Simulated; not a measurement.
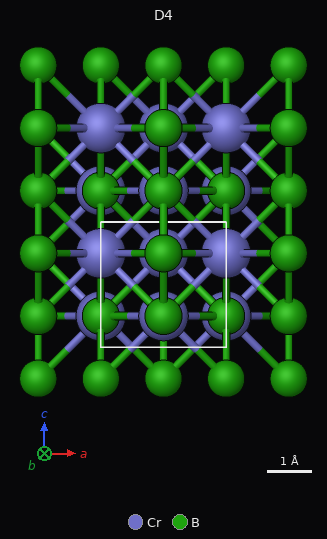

Solid CrB (set up in Cmcm), relaxed (cell and atoms) with several dispersion corrections. The picture shows the result with D4. Style: ball-and-stick. Shown: the conventional cell (2 times the calculation's cell), repeated 1 × 1 × 2 with one cell outlined, along the b axis. Lengths and directions refer to the drawn axes.

Computed with an electronic-structure code: PBEsol, built-in PAW. (plane-wave cutoff 420 eV; k-point mesh 10 × 10 × 9; occupations fermi-dirac; smearing width 0.05 eV; collinear spin; cell and atoms relaxed; force threshold 0.01 eV/Å)

```csv
dispersion correction,volume (Å³/atom),a (Å),b (Å),c (Å)
D4,8.012,2.879,7.731,2.880
none,?,?,?,?
D3(BJ)-ATM,8.009,2.877,7.735,2.879
D3(BJ),7.963,2.871,7.721,2.873
```

Q: Fill in the missing row.

A: With none the volume is the largest of the series, above D4 (8.012). The calculation gives 8.136 Å³/atom (a = 2.894 Å, b = 7.772 Å, c = 2.893 Å). In order of volume: D3(BJ) < D3(BJ)-ATM ≈ D4 < none; the spread is 2.2 %.

Cost: 4 timed runs behind this (inputs of 4 atoms) took 2.8 to 2.9 min of wall time each, on 2 threads of Intel Xeon at 2.5 GHz (Skylake/Cascade Lake). The hosts were shared with other jobs. The program was a development build.
